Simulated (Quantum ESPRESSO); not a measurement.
Band-structure run of Ta (part 2 of 2)

Ta (Im-3m, 1 atom in the cell); Kohn-Sham DFT of a periodic cell, PBE, PseudoDojo 0.4.1 SR PBE standard, no spin polarisation (Quantum ESPRESSO 7.5); cutoff 789.13 eV, 11×11×11 k-mesh, fermi-dirac of 0.05 eV. The structure derives from an entry of the Crystallography Open Database.

Geometry of the input (Å; fractional positions):
```
-1.6513  1.6513  1.6513
1.6513  -1.6513  1.6513
1.6513  1.6513  -1.6513
Ta 0.0000  0.0000  0.0000
```

## The program's output, continued
```
   -48.5888 -15.5832 -14.9134 -14.6034  13.9191  17.2359  18.7147  22.3415
    23.0383  24.2485  31.3876  32.0877

          k = 0.3936 0.3936 0.0000 (   904 PWs)   bands (ev):

   -48.5711 -15.7509 -14.9695 -14.6045  14.0788  16.9545  19.7991  22.3939
    23.3350  25.9721  30.3096  30.4245

          k = 0.1575 0.0787 0.0787 (   930 PWs)   bands (ev):

   -48.6584 -14.8795 -14.6631 -14.6221  11.5900  18.6482  18.7495  20.3138
    21.6721  22.6104  33.8808  34.7708

          k = 0.2362 0.1575 0.0787 (   913 PWs)   bands (ev):

   -48.6301 -15.1615 -14.7628 -14.6334  12.7536  18.0486  18.2495  21.5146
    21.7405  22.8616  33.9130  35.1622

          k = 0.3149 0.2362 0.0787 (   907 PWs)   bands (ev):

   -48.5991 -15.4517 -14.8818 -14.6379  13.8761  17.4743  18.1102  21.8854
    23.1101  23.6112  32.1921  33.5407

          k = 0.3936 0.3149 0.0787 (   904 PWs)   bands (ev):

   -48.5754 -15.6648 -14.9727 -14.6407  14.3182  17.1016  18.8918  22.2537
    23.3576  25.5802  30.6031  31.4444

          k = 0.4724 0.3936 0.0787 (   896 PWs)   bands (ev):

   -48.5665 -15.7426 -15.0064 -14.6416  14.3525  16.9720  19.5750  22.2194
    23.5873  26.6015  29.7219  30.7437

          k = 0.3149 0.1575 0.1575 (   911 PWs)   bands (ev):

   -48.6029 -15.3808 -14.8650 -14.6794  13.9386  17.5342  17.8484  21.5242
    23.2078  23.5107  32.6968  34.8950

          k = 0.3936 0.2362 0.1575 (   905 PWs)   bands (ev):

   -48.5779 -15.5528 -15.0045 -14.6993  14.8534  17.1717  17.9430  21.9103
    23.3277  25.5890  30.7833  33.3683

          k = 0.4724 0.3149 0.1575 (   900 PWs)   bands (ev):

   -48.5630 -15.6439 -15.1003 -14.7067  15.0590  17.0702  18.5480  22.1653
    23.5424  27.3700  28.9549  32.0431

          k = 0.4724 0.2362 0.2362 (   902 PWs)   bands (ev):

   -48.5617 -15.5599 -15.1824 -14.7330  15.6345  17.0212  17.9219  22.3057
    23.2484  27.7977  28.6809  32.7018

          k = 0.5511 0.3149 0.2362 (   908 PWs)   bands (ev):

   -48.5556 -15.5219 -15.2929 -14.7423  15.8334  17.1625  17.8521  22.5918
    23.3259  27.4655  29.2906  31.4906

          k = 0.1575 0.1575 0.1575 (   917 PWs)   bands (ev):

   -48.6373 -15.1207 -14.6710 -14.6710  12.5063  18.0878  18.0878  21.7165
    22.2519  22.2519  35.3644  35.3648

          k = 0.2362 0.2362 0.1575 (   910 PWs)   bands (ev):

   -48.6095 -15.3670 -14.7971 -14.6815  13.7588  17.4932  17.6394  22.2660
    22.7470  23.5599  33.7649  34.2409

          k = 0.3149 0.3149 0.1575 (   901 PWs)   bands (ev):

   -48.5838 -15.5617 -14.9376 -14.6912  14.6549  17.0730  17.9587  22.5332
    23.1395  25.5811  31.2519  32.1309

          k = 0.3936 0.3936 0.1575 (   903 PWs)   bands (ev):

   -48.5685 -15.6674 -15.0280 -14.6970  14.8170  16.8584  19.0190  22.6582
    23.3956  27.1419  29.0958  31.1237

          k =-0.0000-0.0000 0.1575 (   927 PWs)   bands (ev):

   -48.6663 -14.7320 -14.6602 -14.6602  11.2644  19.1121  19.1121  19.5405
    21.3343  22.8720  34.2877  34.3080

          k = 0.3149 0.2362 0.2362 (   904 PWs)   bands (ev):

   -48.5870 -15.5086 -14.8975 -14.7536  14.9925  17.1282  17.2783  22.5440
    23.1258  25.6677  31.5665  33.7554

          k = 0.3936 0.3149 0.2362 (   904 PWs)   bands (ev):

   -48.5697 -15.5636 -15.0538 -14.7822  15.6033  16.9357  17.8344  22.8113
    23.3691  27.6215  28.7799  32.3204

          k = 0.4724 0.3936 0.2362 (   897 PWs)   bands (ev):

   -48.5633 -15.5668 -15.1320 -14.7901  15.6287  16.8758  18.4794  22.8960
    23.4745  27.5084  28.5693  31.7045

          k = 0.0000-0.0787 0.2362 (   914 PWs)   bands (ev):

   -48.6423 -14.9655 -14.7440 -14.6777  12.2299  18.6895  18.8302  20.4777
    20.6707  23.1677  34.5753  35.6523

          k = 0.4724 0.3149 0.3149 (   904 PWs)   bands (ev):

   -48.5614 -15.4604 -15.2373 -14.8292  16.0909  17.2270  17.7628  23.1224
    23.3830  26.8438  29.4654  31.4382

          k = 0.0000-0.1575 0.3149 (   908 PWs)   bands (ev):

   -48.6108 -15.2820 -14.8518 -14.6768  13.4504  18.0863  18.2083  20.9522
    22.1151  23.3519  32.8176  35.2499

          k = 0.0787-0.0787 0.3149 (   906 PWs)   bands (ev):

   -48.6151 -15.1802 -14.8401 -14.7318  13.3264  18.2113  18.5824  20.3222
    21.5868  23.4842  33.3805  35.9050

          k = 0.0000-0.2362 0.3936 (   913 PWs)   bands (ev):

   -48.5816 -15.5623 -14.9489 -14.6747  14.2534  17.5911  18.2587  21.5670
    23.5125  24.1313  31.3103  33.2491

          k = 0.0787-0.1575 0.3936 (   910 PWs)   bands (ev):

   -48.5854 -15.4311 -14.9628 -14.7430  14.4336  17.5351  18.2911  20.8217
    23.1491  23.8092  31.8971  35.2838

          k =-0.0000-0.3149 0.4724 (   907 PWs)   bands (ev):

   -48.5643 -15.7242 -15.0057 -14.6733  14.4069  17.3195  18.9732  21.6066
    24.0958  25.8813  30.2578  31.6770

          k = 0.0787-0.2362 0.4724 (   902 PWs)   bands (ev):

   -48.5626 -15.6208 -15.0590 -14.7431  14.9096  17.4958  18.1720  21.2614
    23.7162  25.6786  30.5560  33.3996

          k = 0.1575-0.1575 0.4724 (   896 PWs)   bands (ev):

   -48.5620 -15.5397 -15.1223 -14.7703  15.3843  16.9284  18.2844  21.2648
    23.1281  25.7982  30.6979  34.4640

          k =-0.7873-0.3149-0.3149 (   902 PWs)   bands (ev):

   -48.5541 -15.6906 -15.0947 -14.7424  14.9340  17.5574  18.3188  21.1634
    24.4051  26.8424  29.4500  32.6896

          k =-0.7086-0.2362-0.3149 (   897 PWs)   bands (ev):

   -48.5481 -15.5825 -15.2470 -14.7763  15.7721  17.0872  17.8062  21.7400
    23.5372  27.9627  28.8418  32.6354

          k =-0.6298-0.2362-0.2362 (   895 PWs)   bands (ev):

   -48.5426 -15.4455 -15.4455 -14.7833  16.5610  16.9967  16.9967  22.8818
    22.8818  27.6910  30.5000  30.5000

          k = 0.3149 0.3149 0.3149 (   902 PWs)   bands (ev):

   -48.5723 -15.5275 -14.9273 -14.9273  16.3130  16.9359  16.9359  23.2029
    23.2029  27.8318  28.8215  32.7284

          k = 0.3936 0.3936 0.3149 (   904 PWs)   bands (ev):

   -48.5635 -15.4568 -15.1154 -14.9451  16.5291  16.8725  17.7362  23.3066
    23.4931  26.6754  29.3984  32.1864

          k = 0.0000 0.0000 0.3149 (   907 PWs)   bands (ev):

   -48.6196 -15.0273 -14.8308 -14.8308  13.1314  19.1207  19.2082  19.2082
    20.5440  23.6036  33.9565  36.6840

          k = 0.4724 0.3936 0.3936 (   910 PWs)   bands (ev):

   -48.5612 -15.2697 -15.2697 -15.0235  16.7559  17.4023  17.4023  23.5098
    23.5098  25.7553  30.8382  30.8382

          k = 0.0000-0.0787 0.3936 (   911 PWs)   bands (ev):

   -48.5899 -15.2607 -14.9424 -14.8683  14.2738  17.8528  19.0033  19.9094
    21.8612  23.6121  32.6614  37.1072

          k = 0.0000-0.1575 0.4724 (   903 PWs)   bands (ev):

   -48.5624 -15.5065 -15.0428 -14.8615  15.0725  17.2809  18.6175  20.5671
    23.8412  23.8467  31.8285  35.2460

          k = 0.0787-0.0787 0.4724 (   905 PWs)   bands (ev):

   -48.5623 -15.4124 -15.0760 -14.9200  15.2322  16.9802  19.1549  20.3641
    22.8544  23.8821  32.3785  36.1799

          k =-0.0000-0.2362 0.5511 (   910 PWs)   bands (ev):

   -48.5460 -15.6519 -15.1016 -14.8541  15.1759  17.5302  18.3859  20.4013
    25.2226  25.6456  30.1550  33.8614

          k = 0.0787-0.1575 0.5511 (   907 PWs)   bands (ev):

   -48.5411 -15.5491 -15.1893 -14.9204  15.7012  16.6629  18.7244  20.9243
    23.6621  25.8670  30.8448  33.8985

          k =-0.7873-0.2362-0.2362 (   912 PWs)   bands (ev):

   -48.5332 -15.6021 -15.2313 -14.9175  15.6408  16.9122  18.3789  20.9356
    24.6957  27.4818  29.0592  32.4856

          k =-0.7086-0.1575-0.2362 (   908 PWs)   bands (ev):

   -48.5285 -15.5175 -15.3612 -14.9260  16.2296  16.3090  18.0415  22.3116
    23.5117  28.1759  29.0972  31.6313

          k = 0.0000 0.0000 0.4724 (   908 PWs)   bands (ev):

   -48.5624 -15.2841 -15.0587 -15.0587  15.1727  17.0426  19.9913  19.9913
    22.0712  23.3477  33.1640  36.8279

          k = 0.0000-0.0787 0.5511 (   906 PWs)   bands (ev):

   -48.5370 -15.4361 -15.1633 -15.0946  15.6849  16.2861  20.1656  20.5357
    23.5809  23.7618  32.9092  34.4973

          k =-0.0000-0.1575 0.6298 (   905 PWs)   bands (ev):

   -48.5219 -15.5558 -15.2244 -15.0832  15.5584  16.2243  20.0668  20.4268
    25.3545  25.8392  30.0348  32.3170

          k = 0.0787-0.0787 0.6298 (   901 PWs)   bands (ev):

   -48.5177 -15.4852 -15.2960 -15.1245  15.7161  15.7686  20.0181  21.8653
    23.8271  25.8347  30.8540  32.2451

          k =-0.7873-0.1575-0.1575 (   906 PWs)   bands (ev):

   -48.5105 -15.5040 -15.3590 -15.1203  15.5154  15.7584  19.8317  22.3770
    24.5513  28.0229  28.6672  30.6520

          k = 0.0000 0.0000 0.6298 (   896 PWs)   bands (ev):

   -48.5137 -15.4006 -15.2715 -15.2715  15.5366  15.5653  21.6999  21.6999
    23.8098  23.9960  32.4062  32.4062

          k =-0.0000-0.0787 0.7086 (   896 PWs)   bands (ev):

   -48.4998 -15.4662 -15.3348 -15.2865  15.1489  15.2920  22.1820  22.1987
    25.1111  26.0118  29.5787  30.3700

          k =-0.7873-0.0787-0.0787 (   889 PWs)   bands (ev):

   -48.4931 -15.4280 -15.4280 -15.2978  15.0136  15.0136  22.1610  24.3577
    24.3577  28.2287  28.2287  28.3943

          k =-0.0000-0.0000 0.7873 (   880 PWs)   bands (ev):

   -48.4865 -15.4172 -15.3993 -15.3993  14.7568  14.7991  24.2783  24.2783
    25.1057  26.4417  28.2647  28.2647

     the Fermi energy is    18.4507 ev

!    total energy              =    -130.20770613 Ry
     estimated scf accuracy    <          3.8E-11 Ry
     smearing contrib. (-TS)   =      -0.00061349 Ry
     internal energy E=F+TS    =    -130.20709264 Ry

     The total energy is F=E-TS. E is the sum of the following terms:
     one-electron contribution =     -16.69367624 Ry
     hartree contribution      =      14.65323163 Ry
     xc contribution           =     -29.61882456 Ry
     ewald contribution        =     -98.54782347 Ry

     convergence has been achieved in   7 iterations

     Forces acting on atoms (cartesian axes, Ry/au):

     atom    1 type  1   force =     0.00000000    0.00000000    0.00000000

     Total force =     0.000000     Total SCF correction =     0.000000

     Computing stress (Cartesian axis) and pressure

          total   stress  (Ry/bohr**3)                   (kbar)     P=       25.51
   0.00017343   0.00000000   0.00000000           25.51        0.00        0.00
   0.00000000   0.00017343   0.00000000            0.00       25.51        0.00
   0.00000000   0.00000000   0.00017343            0.00        0.00       25.51

=------------------------------------------------------------------------------=
   JOB DONE.
=------------------------------------------------------------------------------=
```

## File pp_density.out
```
This program is part of the open-source Quantum ESPRESSO suite
     for quantum simulation of materials; please cite
         "P. Giannozzi et al., J. Phys.:Condens. Matter 21 395502 (2009);
         "P. Giannozzi et al., J. Phys.:Condens. Matter 29 465901 (2017);
         "P. Giannozzi et al., J. Chem. Phys. 152 154105 (2020);
          URL
     in publications or presentations arising from this work. More details at

     ./tmp/pwscf.save/

     IMPORTANT: XC functional enforced from input :
     Exchange-correlation= PBE
                           (   1   4   3   4   0   0   0)
     Any further DFT definition will be discarded
     Please, verify this is what you really want

     G-vector sticks info
     --------------------
     sticks:   dense  smooth     PW     G-vecs:    dense   smooth      PW
     Sum         507     507    169                 7155     7155    1409

     Using Slab Decomposition

     Calling punch_plot, plot_num =   0
     Writing data to file  density.dat
     Reading data from file  density.dat

     Writing data to be plotted to file density.cube
     Plot Type: 3D                     Output format: Gaussian cube

=------------------------------------------------------------------------------=
   JOB DONE.
=------------------------------------------------------------------------------=
```

## File pp_elf.out
```
This program is part of the open-source Quantum ESPRESSO suite
     for quantum simulation of materials; please cite
         "P. Giannozzi et al., J. Phys.:Condens. Matter 21 395502 (2009);
         "P. Giannozzi et al., J. Phys.:Condens. Matter 29 465901 (2017);
         "P. Giannozzi et al., J. Chem. Phys. 152 154105 (2020);
          URL
     in publications or presentations arising from this work. More details at

     ./tmp/pwscf.save/

     IMPORTANT: XC functional enforced from input :
     Exchange-correlation= PBE
                           (   1   4   3   4   0   0   0)
     Any further DFT definition will be discarded
     Please, verify this is what you really want

     G-vector sticks info
     --------------------
     sticks:   dense  smooth     PW     G-vecs:    dense   smooth      PW
     Sum         507     507    169                 7155     7155    1409

     Using Slab Decomposition

     Calling punch_plot, plot_num =   8
     Message from routine do_elf_kin:
     elf/kin + US not fully implemented
     Writing data to file  elf.dat
     Reading data from file  elf.dat

     Writing data to be plotted to file elf.cube
     Plot Type: 3D                     Output format: Gaussian cube

=------------------------------------------------------------------------------=
   JOB DONE.
=------------------------------------------------------------------------------=
```

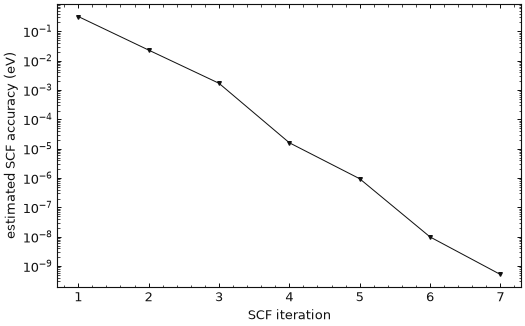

*Convergence of the self-consistent field: estimated SCF accuracy against the iteration.*

The field takes 7 iterations in all.

Time and hardware: the PBE band structure behind this took 10 s of wall time on one thread of Intel Xeon Platinum 8375C (Ice Lake). The host was shared with other jobs.
